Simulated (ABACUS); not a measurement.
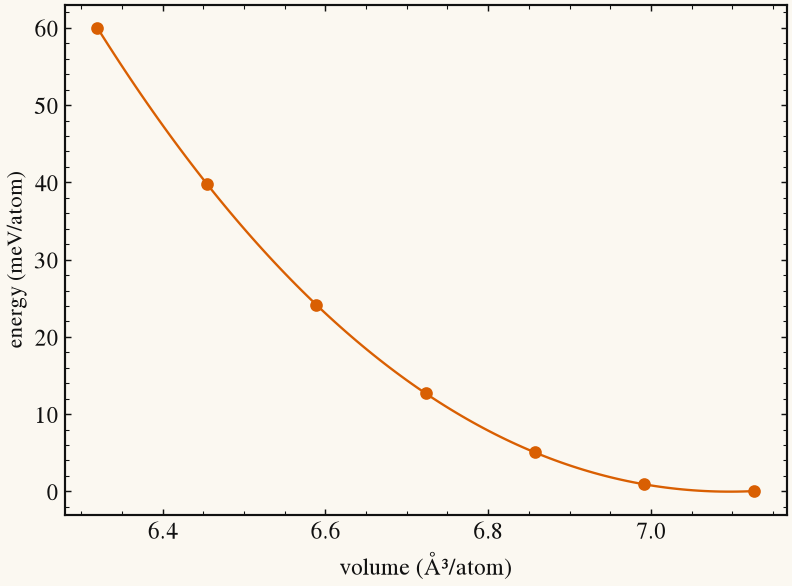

The picture above shows the energy against volume for N, space group P6_3/mmc (No. 194).

The given structure:
```
N
1.0
     2.51947    0.00000    0.00000
    -1.25974    2.18193    0.00000
     0.00000    0.00000    2.44600
N
2
Cartesian
  0.0000 1.4546 1.8345
  1.2597 0.7273 0.6115
```

How it was computed, with ABACUS 3.10.1: DFT in plane waves or numerical atomic orbitals with pseudopotentials, no spin polarisation; energies at scaled volumes of the given cell, shape and fractions fixed, counted from the fit's minimum, third-order Birch-Murnaghan fit. Level: PBE.

| setting | value |
| --- | --- |
| k mesh | 12×12×11 |
| occupations | Fermi–Dirac |
| smearing width | 0.05 eV |
| potentials | PseudoDojo NC SR 0.4.1 PBE standard |
| wave cutoff | 1143 eV |
| density cutoff | 4572 eV |
| program settings | basis pw |

From this curve and the settings, what does the calculation give for the pressure at the same points?

The pressure falls from 26.88 GPa at volume 6.3198 Å³/atom to −0.85 GPa at 7.1266 Å³/atom, and changes sign near 7.10 Å³/atom.

```csv
volume (Å³/atom),pressure (GPa)
6.3198,26.88
6.4543,21.24
6.5888,16.06
6.7232,11.32
6.8577,6.94
6.9921,2.90
7.1266,-0.85
```

Keep in mind: the atomic fractions, and in a volume scan the shape, are frozen while scaling, which makes layered, chain and framework solids too stiff.

Cost: 8 timed runs behind this (PBE equation of state; inputs of 2 atoms) took 2.3 to 22 s of wall time each (median 3.2 s), on 4 MPI ranks of Intel Xeon 6975P-C (Granite Rapids). Launch command: `OMP_NUM_THREADS=1 mpirun -np 4 abacus > log`. The hosts were shared, so the times are rough.
